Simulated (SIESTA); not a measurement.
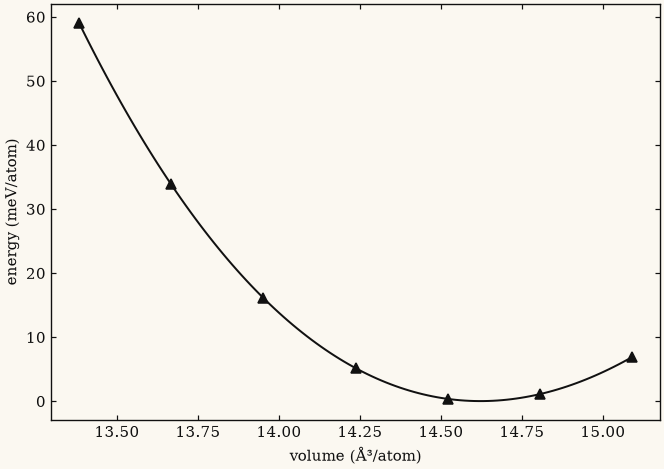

Plotted: energy against volume for SiO₂, space group P4_32_12 (No. 96).

The given structure:
```yaml
crystal:
  lattice:
    - [4.97559, 0.00000, 0.00000]
    - [0.00000, 4.97559, 0.00000]
    - [0.00000, 0.00000, 6.90089]
  atoms:
    - { symbol: Si, position: [0.80325, 0.80325, 0.50000] }
    - { symbol: Si, position: [0.69675, 0.30325, 0.25000] }
    - { symbol: Si, position: [0.30325, 0.69675, 0.75000] }
    - { symbol: Si, position: [0.19675, 0.19675, 0.00000] }
    - { symbol: O, position: [0.76176, 0.11039, 0.43204] }
    - { symbol: O, position: [0.88961, 0.23824, 0.06796] }
    - { symbol: O, position: [0.11039, 0.76176, 0.56796] }
    - { symbol: O, position: [0.26176, 0.38961, 0.81796] }
    - { symbol: O, position: [0.23824, 0.88961, 0.93204] }
    - { symbol: O, position: [0.73824, 0.61039, 0.31796] }
    - { symbol: O, position: [0.38961, 0.26176, 0.18204] }
    - { symbol: O, position: [0.61039, 0.73824, 0.68204] }
```

Computed with SIESTA 5.4.2: DFT in numerical atomic orbitals with pseudopotentials, no spin polarisation; energies at scaled volumes of the given cell, shape and fractions fixed, counted from the fit's minimum, third-order Birch-Murnaghan fit. Level: PBEsol.

k mesh 4×4×3; occupations Fermi–Dirac; smearing width 0.05 eV; potentials PseudoDojo 0.4 standard, converted to PSML, two zetas on semicore shells; program settings basis DZP, mesh cutoff 800 Ry.

From this curve and the settings, what does the calculation give for the pressure at the same points?

The pressure falls from 16.50 GPa at volume 13.38 Å³/atom to −4.61 GPa at 15.09 Å³/atom, and changes sign near 14.63 Å³/atom.

| volume (Å³/atom) | pressure (GPa) |
| --- | --- |
| 13.38 | 16.50 |
| 13.67 | 12.02 |
| 13.95 | 8.01 |
| 14.24 | 4.38 |
| 14.52 | 1.10 |
| 14.81 | −1.88 |
| 15.09 | −4.61 |

Limits of the calculation: mulliken charges of long orbitals; the atomic fractions, and in a volume scan the shape, are frozen while scaling, which makes layered, chain and framework solids too stiff.

Timing: the PBEsol equation of state behind this (12 atoms in its input) took 14 min of wall time on one thread of Arm Neoverse V2. The host was shared with other jobs.
